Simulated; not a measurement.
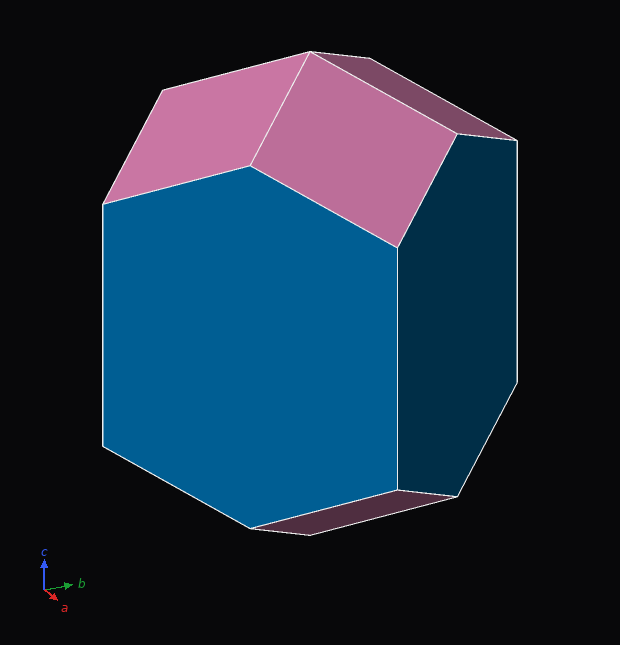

The shape was computed with the Donnay–Harker form of the Bravais–Friedel law: planes with larger spacing d grow more slowly and so show as larger faces; centring, glide planes and screw axes halve or divide d. Faces of one form share a colour. Cell of Si: space group I4/mmm (No. 139), a = 6.692 Å, b = 6.692 Å, c = 3.861 Å, α = 90.00°, β = 90.00°, γ = 90.00°. Origin: coordinates from a relaxation with DFT PBE, scalar-relativistic, plane waves, PAW. Forms under 0.4 % of the area are left out.

> Which form is which colour?

blue: {110} (d = 4.73 Å, 64 % of the area); pink: {101} (d = 3.34 Å, 36 % of the area).

Run time: a run of the PBE cell relaxation behind this took 5.8 s of wall time on 4 threads of AMD EPYC 7R43 (Zen 3). Shared host; development build.
